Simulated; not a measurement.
Start from this file.

```yaml
crystal:
  lattice:
    - [4.82002, 0.00000, 0.00000]
    - [0.00000, 4.82002, 0.00000]
    - [0.00000, 0.00000, 3.06082]
  atoms:
    - { symbol: H, position: [0.00000, 0.00000, 0.00000] }
    - { symbol: Cl, position: [0.00000, 0.00000, 0.50000] }
    - { symbol: H, position: [0.50000, 0.50000, 0.50000] }
    - { symbol: Cl, position: [0.50000, 0.50000, 0.00000] }
```

> Say what kind of structure these coordinates give.

The stoichiometry is HCl. The symmetry is that of I4/mmm (No. 139), on a body-centred tetragonal lattice. Counting shared atoms by their share gives 2 H, 2 Cl, or 4 atoms. H bonds to two Cl in a linear arrangement at 1.53 Å. Around each Cl lie two H in a linear arrangement at 1.53 Å. The bonds build HCl chains along [001].

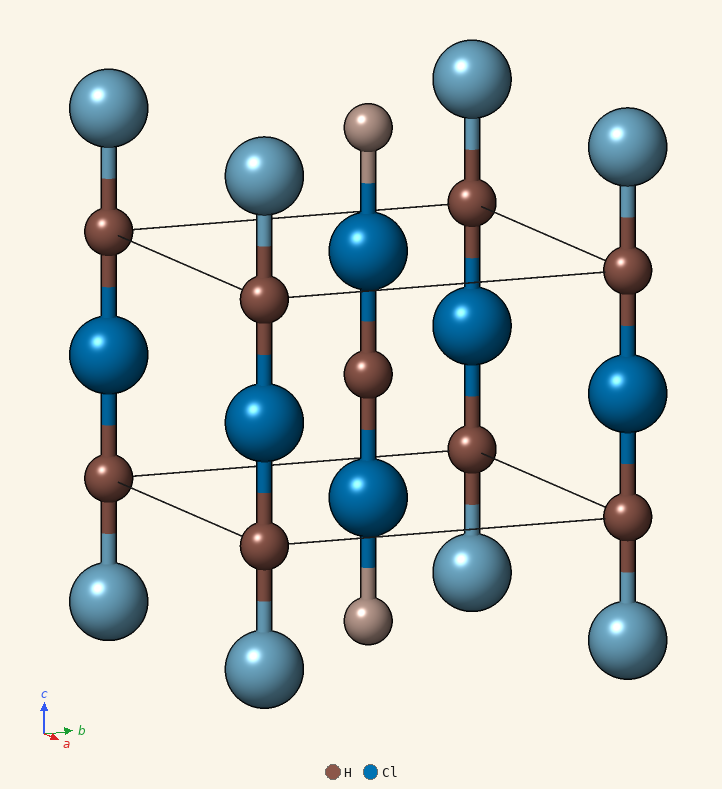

Ball-and-stick representation of a periodic structure, projected slightly off an axis. Thin lines show the conventional unit cell, with boundary atoms drawn in all their periodic places. Atoms outside the box are added where they are bonded to one inside, in fainter colours.

The model was built from a structure as deposited in the Crystallography Open Database. Earlier steps of the study may have refined or changed the cell and positions. A calculation with the program used it as input.

Time and hardware: a run of the calculation behind this (2 atoms in its input) took 3 min of wall time on 2 threads of Arm Neoverse V2, with a peak memory of 0.48 GiB. Command: `dft run input.yaml --threads 2 --pin off --max-ram 3686MiB --backend cpu --events-out ev --progress --plain --runs-dir out`. The host was shared with other jobs. The program was a development build.
